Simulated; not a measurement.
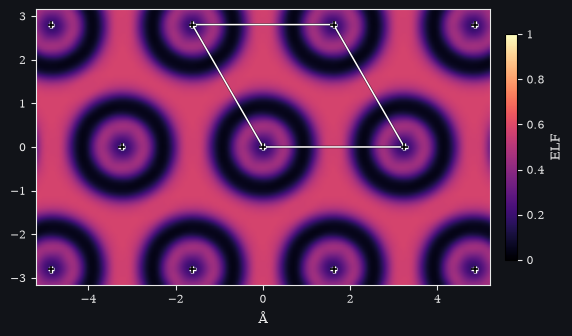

The ELF on a plane through atoms (crosses mark nuclei in the plane).

Theory: Kohn-Sham DFT of a periodic cell, PBEsol, built-in PAW.

Candidates:
A. BaCd₂As₂, a = 4.62 Å, b = 4.62 Å, c = 7.86 Å, α = 90.00°, β = 90.00°, γ = 120.00°. Space group P-3m1; a cell that goes back to a database of computed crystals (as listed there, or changed since), not necessarily the ambient phase; computed pressure about −4 GPa in this cell.
B. Mg, a = 3.24 Å, b = 3.24 Å, c = 10.52 Å, α = 90.00°, β = 90.00°, γ = 120.00°. Space group P6₃/mmc; a cell that goes back to a database of computed crystals (as listed there, or changed since), not necessarily the ambient phase.
C. ZnCu, a = 3.00 Å, b = 3.00 Å, c = 3.00 Å, α = 90.00°, β = 90.00°, γ = 90.00°. Space group Pm-3m; computed pressure about −10 GPa in this cell.

**Which system is this?**

Candidate B: Mg on the (001) plane of the conventional cell, which holds Mg. Mg–Mg (3.24 Å): the ELF reaches about 0.55 near the midpoint.

Timing: 3 timed runs behind this (PBEsol single point; inputs of 2 to 5 atoms) took 0.92 to 7.8 s of wall time each, on 2 threads of Arm Neoverse V1 or Arm Neoverse V2. The hosts were shared, and the program was a development build.
